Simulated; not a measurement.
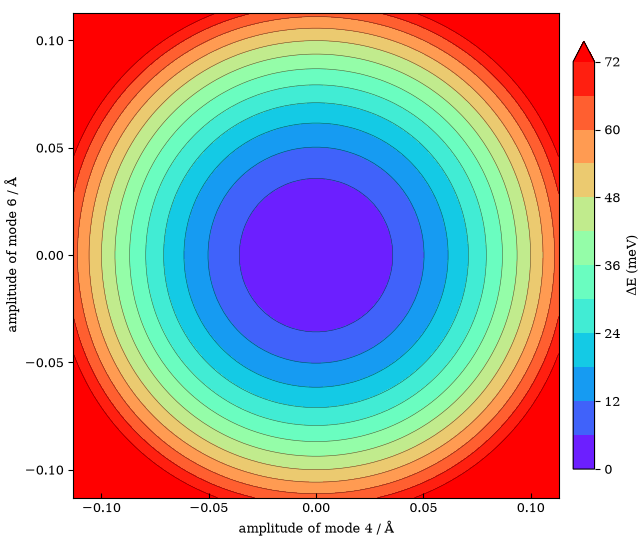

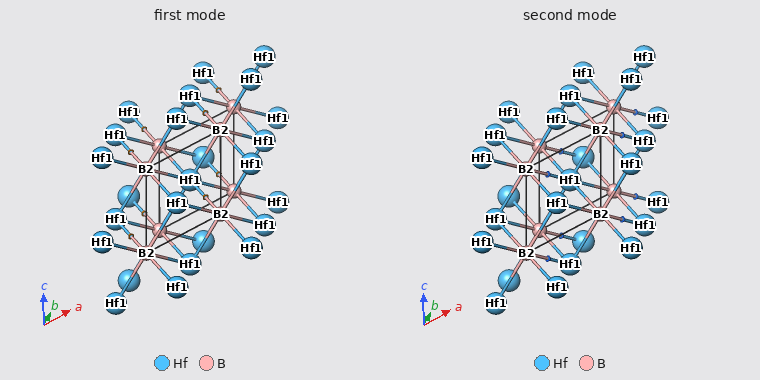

Energy landscape of HfB (Fm-3m, No. 225; 2 atoms in the cell). The energy is mapped over two normal modes frozen in (zone-centre modes of the 2-atom cell of this scan). Coordinates scanned: (1) amplitude of mode 4 (471 cm⁻¹), largest displacement; (2) amplitude of mode 6 (471 cm⁻¹), largest displacement. Nothing is relaxed (the cell and all other modes fixed). The scan uses a 7 × 7 grid; 10 points were computed and 39 follow by symmetry. Points are written as (first, second). All energies are given in meV per cell relative to the lowest grid point. Method: DFT PBEsol, scalar-relativistic, plane waves, PAW. Settings: cutoff 520 eV, k-mesh 16×16×16, gaussian smearing 0.15 eV, no spin polarisation.

In the figure: filled contours, one colour for all values above the top of the scale. Between grid points the surface is interpolated. The second picture is the structure at the lowest point

Q: Where are the wells?

A: The lowest grid point is at (0.000 Å, 0.000 Å). No other kind of well shows on this grid. The highest grid point, (−0.113 Å, −0.113 Å), lies 124 meV above the lowest.

The values on the grid:

```
second ↓, first →  −0.113  −0.075  −0.038  0.000  0.038  0.075  0.113
            0.113     124      89      69     62     69     89    124
            0.075      89      54      34     27     34     54     89
            0.038      69      34      13      7     13     34     69
            0.000      62      27       7      0      7     27     62
           −0.038      69      34      13      7     13     34     69
           −0.075      89      54      34     27     34     54     89
           −0.113     124      89      69     62     69     89    124
```

The input of one point:

```yaml
crystal:
  lattice:
    - [0.0, 2.3936993068, 2.3936993068]
    - [2.3936993068, 0.0, 2.3936993068]
    - [2.3936993068, 2.3936993068, 0.0]
  atoms:
    - { symbol: Hf, position: [0.5, 0.5, 0.5] }
    - { symbol: B, position: [0.0, 0.0, 0.0] }
basis:
  ecutwfc: 520.0
kpoints:
  mp_grid: { grid: [16, 16, 16] }
hamiltonian:
  xc: pbesol
  pseudopotentials: { kind: paw }
scf:
  occupations: { method: gaussian, width: 0.15 }
output:
  forces: true
  stress: true
  eigenvalues: true
```

Time for the 10 points that were run: 14 min on 1 thread of Arm Neoverse N1 (shared host).
